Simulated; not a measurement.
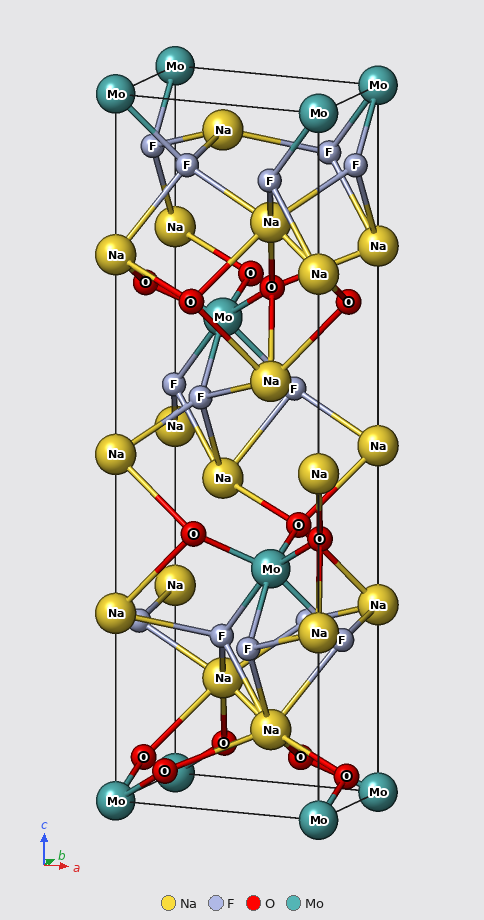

Structure drawing (ball-and-stick), viewed slightly off an axis. The conventional unit cell is drawn as a box. Cell: a = 5.65 Å, b = 5.65 Å, c = 14.59 Å, α = 90.00°, β = 90.00°, γ = 120.00°.

The geometry is that of a structure as deposited in the Crystallography Open Database, scaled to 100.9 % of the listed volume, without relaxation. It was the input of a calculation with the program.

Q: Caption:

A: The solid is Na3MoO3F3. It is rhombohedral (trigonal R), space group R3 (No. 146). With Z = 3, the cell contains 9 Na, 3 Mo, 9 O, 9 F. Around each Na lie three F and three O (about 2.3 to 2.4 Å to F, 2.4 to 2.5 Å to O). About every F there are three Na and one Mo (about 2.3 to 2.4 Å to Na, 2.1 Å to Mo). O bonds to three Na and one Mo (about 2.4 to 2.5 Å to Na, 1.8 Å to Mo). Mo is coordinated by three O and three F in a distorted octahedral arrangement (about 1.8 Å to O, 2.1 Å to F). With all bonds counted the structure is a three-dimensional framework. Leaving out the bonds to Na, what remains is separate MoO3F3 groups.

Level of theory: DFT, PAW plane waves, PBE. Settings were wavefunction cutoff 420 eV, k-points about 0.26 Å⁻¹ apart, Fermi-Dirac smearing of 0.1 eV, no spin polarisation.

Q: What does the calculation say: metal or gapped?

A: An insulator at this level, with a gap of 3.89 eV on the k-mesh.

Q: Give the Bader charge of each element.

A: Na +0.89 e; Mo +2.72 e; O -1.01 e; F -0.79 e.

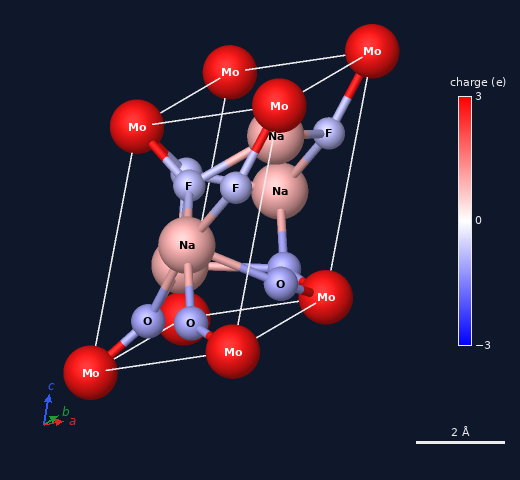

The atoms coloured by those charges. The run's cell of 10 atoms is drawn, so axes and origin can differ from the first picture.

Q: Is the structure in equilibrium?

A: No. The largest force is 0.54 eV/Å, on Mo. The pressure is 1.2 GPa, so the cell would expand.

The run behind this (10 atoms in its input) took 2.1 min (wall time) on one thread (processor not recorded). The program was a development build.
